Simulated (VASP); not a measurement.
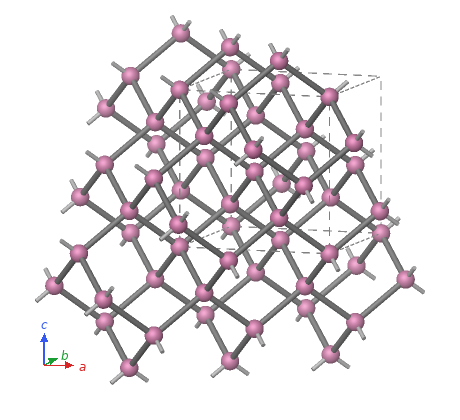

The net above was derived from one of the structures below (computed or model cells, partly hypothetical) by pruning terminal atoms and folding two-connected atoms into edges (only the bonds listed count; of a layer or chain structure one layer or chain is shown).

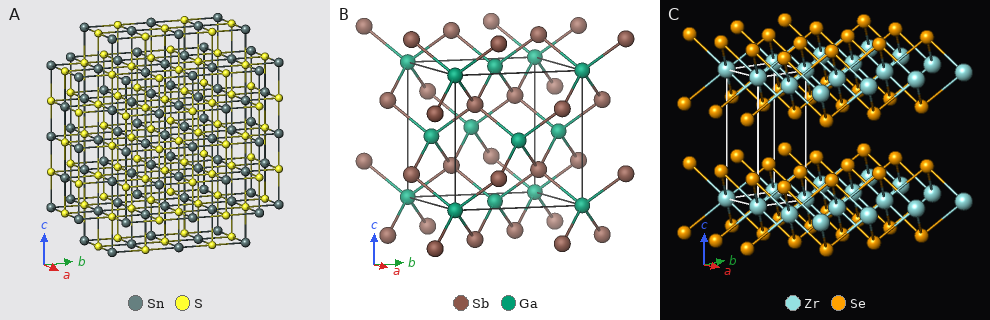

A: SnS (bonds: S–Sn below 3.3 Å)
B: GaSb (bonds: Ga–Sb below 3 Å)
C: ZrSe2 (bonds: Se–Zr below 3 Å)
All are geometries used in or obtained from electronic-structure calculations.

**Which structure gives this net?**

B, GaSb: a uninodal 4-connected, three-periodic net; Sb and Ga are 4-connected nodes. It is the dia net, known from diamond, zinc blende and cristobalite. The others give a uninodal 6-connected, three-periodic net (A) and a binodal (3,6)-connected, two-periodic (layers) net (C).

Cost: 3 timed runs behind this (inputs of 2 to 3 atoms) took 14 to 66 s of wall time each, on one MPI rank of various AMD EPYC and Intel Xeon processors. Launch command: `mpirun -np 1 vasp_std > vasp.out`. The hosts were shared with other jobs, which can slow a run.
